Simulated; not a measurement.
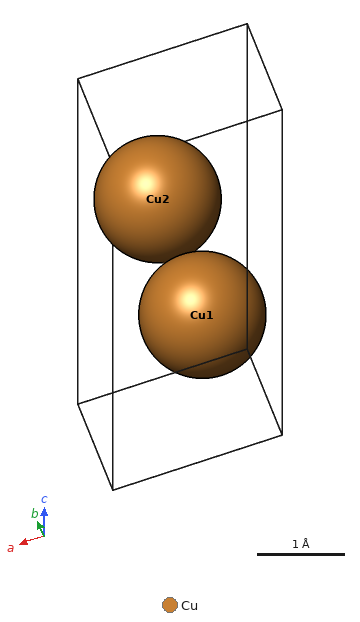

Fig. 1: The input geometry of the first run (spheres-only view of the cell of the calculation, seen at an oblique angle; atoms are numbered from 1 in the order of the input).

## From Cu to Au

System: Cu (P6₃/mmc, 2 atoms in the cell).
Method of the first run: DFT PBEsol, scalar-relativistic, plane waves, PAW, no spin polarisation.
System of the second run: Au (P6₃/mmc, 2 atoms in the cell).

On the first run: The structure derives from a Materials Project entry. On the second run: The structure was made by swapping elements on the sites of another compound; it need not be a known phase. It belongs to a series of runs on one base structure; here: Cu -> Au on all its sites. Text and figures count atoms from 1; the logs count them from 0 in places.

## Input file, the first run
```yaml
crystal:
  lattice:
    - [2.5340966698, 0.0, 0.0]
    - [-1.2670483349, 2.1945920917, 0.0]
    - [0.0, 0.0, 4.112571]
  atoms:
    - { symbol: Cu, position: [0.33333333, 0.66666667, 0.25] }
    - { symbol: Cu, position: [0.66666667, 0.33333333, 0.75] }
basis:
  ecutwfc: 420
kpoints:
  mp_grid: { grid: [12, 12, 4] }
hamiltonian:
  xc: pbesol
scf:
  occupations: { method: gaussian, width: 0.1 }
output:
  forces: true
  stress: true
  eigenvalues: true
```

Launched with:
```bash
dft run input.yaml --threads 1 --pin off --max-ram 2560MiB --backend cpu --events-out ev --progress --plain --runs-dir out
```

Hardware: 1 thread of Intel Xeon (Granite Rapids), 192 GiB of memory available, shared host.

## Output, shortened to warnings, some set-up lines, iterations and results (the first run)
```
Basis set: ecut = 420 eV, 451 PW (Γ), exchange–correlation on 36×36×60 points (8 copies of the dense FFT grid, shifted against one another)
Symmetry: 24 space group operations
k-points: 57 of 576
Initial density: superposition of atomic densities (neutral atoms: chi_scale 0, normalization atom), corrected by the library's trained network
[...]
SCF iter   1: F=—  HF=-13177.531688 eV  |F-HF|=—  |Δ(HF+E_count)|=         —  Δρ=2.34e-2  dr2=6.57e-2  ethr=1.77e-3  ⟨swp⟩=4.9  Hψ=4808  notcnv=0
SCF iter   2: F=—  HF=-13177.518040 eV  |F-HF|=—  |Δ(HF+E_count)|=   1.36e-2  Δρ=5.91e-3  dr2=4.73e-3  ethr=1.73e-4  ⟨swp⟩=2.4  Hψ=2397  notcnv=0  defer=12
SCF iter   3: F=—  HF=-13177.517056 eV  |F-HF|=—  |Δ(HF+E_count)|=   9.84e-4  Δρ=1.55e-3  dr2=3.28e-4  ethr=1.24e-5  ⟨swp⟩=1.1  Hψ=1305  notcnv=0  defer=12
SCF iter   4: F=—  HF=-13177.516941 eV  |F-HF|=—  |Δ(HF+E_count)|=   1.16e-4  Δρ=9.13e-5  dr2=6.50e-7  ethr=8.62e-7  ⟨swp⟩=2.4  Hψ=1872  notcnv=0  defer=12
SCF iter   5: F=—  HF=-13177.516929 eV  |F-HF|=—  |Δ(HF+E_count)|=   1.22e-5  Δρ=9.51e-6  dr2=3.75e-9  ethr=1.71e-9  ⟨swp⟩=2.0  Hψ=2089  notcnv=0  defer=12
SCF iter   6: F=-13177.516929 eV  HF=-13177.516929 eV  |F-HF|=1.82e-12  |Δ(HF+E_count)|=   9.74e-9  Δρ=5.61e-7  dr2=2.80e-11  ethr=9.87e-12  ⟨swp⟩=2.4  Hψ=4551  notcnv=0
SCF 1 converged in 6 iterations: F = -13177.516929 eV  dr2 = 2.80e-11
SCF converged after 6 iterations
Free energy (F): -13177.516929 eV
Harris-Foulkes:  -13177.516929 eV  (|F-HF|=1.82e-12)
Internal energy: -13177.509132 eV  (E = F + TS)
E sigma→0 (E₀):  -13177.513030 eV
Entropy (-TS):   -0.007797 eV (-3.898 meV/atom)
Fermi energy:    17.142011 eV
--- Per-component energies (eV) ---
  E_band       = -699.396317
  E_kinetic    = 600.913142
  E_local      = -7979.732139  (includes V_loc(G=0)·N_el)
  E_nonlocal   = 782.078792
  E_hartree    = 3512.869945
  E_xc         = -178.612692
  E_vxc        = -231.525092  (∫ρ·V_xc dr)
  E_paw        = -3251.601807  (= ΣΔE_a)
  E_vpaw       = -896.872017  (= ΣTr[D̂ρ^β])
  E_aug_tail   = 0.000513  (compensation charges beyond the density's cutoff)
  E_ewald      = -6663.837290
  E_core_change = 0.412404  (= ΣΔE_core)
  E_smearing   = -0.007797  (= −TS)
  E_closure    = -0.000000  (closes the sum)
  Σ components = -13177.516929   (vs F -13177.516929, Δ=0.00e0)
--- Forces (eV/Å), atoms counted from 1 ---
  atom   1  Cu     0.00000000    -0.00000000    -0.00000000
  atom   2  Cu     0.00000000     0.00000000     0.00000000
  max |Σ_I F_I| component: 0.00e0 eV/Å
--- Stress (GPa, compression-positive) ---
       -1.860146      -0.000000       0.000000
        0.000000      -1.860146      -0.000000
        0.000000      -0.000000      -1.438046
  P = ⅓ Tr σ = -1.7194 GPa (-17.194 kbar)
```

The input of the second run differs as follows (lines with − go, lines with + come):
```diff
-    - [2.5340966698, 0.0, 0.0]
-    - [-1.2670483349, 2.1945920917, 0.0]
-    - [0.0, 0.0, 4.112571]
+    - [2.5718365527, 0.0, 0.0]
+    - [-1.2859182764, 2.227275789, 0.0]
+    - [0.0, 0.0, 4.2002153089]
-    - { symbol: Cu, position: [0.33333333, 0.66666667, 0.25] }
-    - { symbol: Cu, position: [0.66666667, 0.33333333, 0.75] }
+    - { symbol: Au, position: [0.3333333333, 0.6666666667, 0.25] }
+    - { symbol: Au, position: [0.6666666667, 0.3333333333, 0.75] }
```

What does this change do to the results?

The total energies belong to different systems, so their difference says nothing on which is more stable or more accurate. The pressure goes from −1.72 to 159.40 GPa. The volume per atom goes from 11.44 to 12.03 Å³. The number of SCF iterations is the same. The plane waves at Γ go from 451 to 465.

## Output, shortened to warnings, some set-up lines, iterations and results (the second run)
```
Basis set: ecut = 420 eV, 465 PW (Γ), exchange–correlation on 36×36×60 points (8 copies of the dense FFT grid, shifted against one another)
Symmetry: 24 space group operations
k-points: 57 of 576
Initial density: superposition of atomic densities (neutral atoms: chi_scale 0, normalization atom), corrected by the library's trained network
[...]
SCF iter   1: F=—  HF=-26010.760075 eV  |F-HF|=—  |Δ(HF+E_count)|=         —  Δρ=1.38e-2  dr2=3.97e-2  ethr=1.77e-3  ⟨swp⟩=4.5  Hψ=4938  notcnv=0
SCF iter   2: F=—  HF=-26010.750676 eV  |F-HF|=—  |Δ(HF+E_count)|=   9.40e-3  Δρ=7.60e-3  dr2=1.20e-2  ethr=1.05e-4  ⟨swp⟩=1.0  Hψ=1767  notcnv=0
SCF iter   3: F=—  HF=-26010.746613 eV  |F-HF|=—  |Δ(HF+E_count)|=   4.06e-3  Δρ=5.79e-4  dr2=3.13e-5  ethr=3.17e-5  ⟨swp⟩=2.0  Hψ=1915  notcnv=0
SCF iter   4: F=—  HF=-26010.746654 eV  |F-HF|=—  |Δ(HF+E_count)|=   4.17e-5  Δρ=6.66e-5  dr2=8.00e-7  ethr=8.24e-8  ⟨swp⟩=2.1  Hψ=2047  notcnv=0  defer=1
SCF iter   5: F=-26010.746654 eV  HF=-26010.746654 eV  |F-HF|=8.43e-9  |Δ(HF+E_count)|=   1.60e-7  Δρ=8.91e-6  dr2=1.31e-8  ethr=2.11e-9  ⟨swp⟩=2.8  Hψ=2303  notcnv=0  defer=1
SCF iter   6: F=-26010.746654 eV  HF=-26010.746654 eV  |F-HF|=9.09e-11  |Δ(HF+E_count)|=   4.68e-9  Δρ=1.18e-6  dr2=1.77e-10  ethr=3.46e-11  ⟨swp⟩=2.3  Hψ=4353  notcnv=0
SCF 1 converged in 6 iterations: F = -26010.746654 eV  dr2 = 1.77e-10
SCF converged after 6 iterations
Free energy (F): -26010.746654 eV
Harris-Foulkes:  -26010.746654 eV  (|F-HF|=9.09e-11)
Internal energy: -26010.741674 eV  (E = F + TS)
E sigma→0 (E₀):  -26010.744164 eV
Entropy (-TS):   -0.004980 eV (-2.490 meV/atom)
Fermi energy:    32.322534 eV
--- Per-component energies (eV) ---
  E_band       = -50.360930
  E_kinetic    = 1237.917365
  E_local      = -2359.321552  (includes V_loc(G=0)·N_el)
  E_nonlocal   = 156.181554
  E_hartree    = 1104.133229
  E_xc         = -464.189077
  E_vxc        = -563.917010  (∫ρ·V_xc dr)
  E_paw        = -19133.764767  (= ΣΔE_a)
  E_vpaw       = -729.490826  (= ΣTr[D̂ρ^β])
  E_aug_tail   = 0.002918  (compensation charges beyond the density's cutoff)
  E_ewald      = -6552.320303
  E_core_change = 0.618958  (= ΣΔE_core)
  E_smearing   = -0.004980  (= −TS)
  E_closure    = -0.000000  (closes the sum)
  Σ components = -26010.746654   (vs F -26010.746654, Δ=0.00e0)
--- Forces (eV/Å), atoms counted from 1 ---
  atom   1  Au    -0.00000000    -0.00000000     0.00000000
  atom   2  Au     0.00000000     0.00000000    -0.00000000
  max |Σ_I F_I| component: 1.85e-17 eV/Å
--- Stress (GPa, compression-positive) ---
      156.658539       0.000000      -0.000000
        0.000000     156.658539       0.000000
       -0.000000       0.000000     164.881348
  P = ⅓ Tr σ = 159.3995 GPa (1593.995 kbar)
```

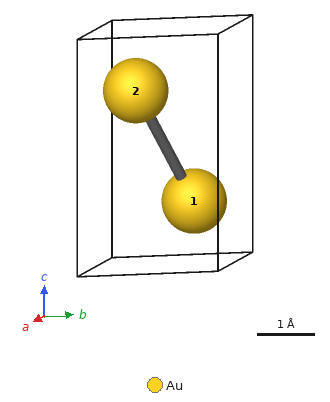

Fig. 2: The input structure of the second run (ball-and-stick view of the cell of the calculation, seen slightly off an axis; atoms are numbered from 1 in the order of the input).

## The two runs side by side

| quantity | the first run | the second run |
| --- | --- | --- |
| outcome | converged | converged |
| free energy per atom (eV) | −6588.7585 | −13005.3733 |
| energy per atom, smearing taken to zero (eV) | −6588.7565 | −13005.3721 |
| gap on the mesh (eV) | 0.00 | 0.00 |
| pressure (GPa) | −1.72 | 159.40 |
| volume per atom (Å³) | 11.44 | 12.03 |
| largest force (eV/Å) | 0.000 | 0.000 |
| SCF iterations | 6 | 6 |
| irreducible k-points | 57 | 57 |
| plane waves at Γ | 451 | 465 |
| wall time (shared host) | 0.82 s | 0.84 s |

For the second run: Spin–orbit coupling is left out, which matters for Au. The cell is under a pressure of 159 GPa at this level, so it is not at its volume of zero pressure.
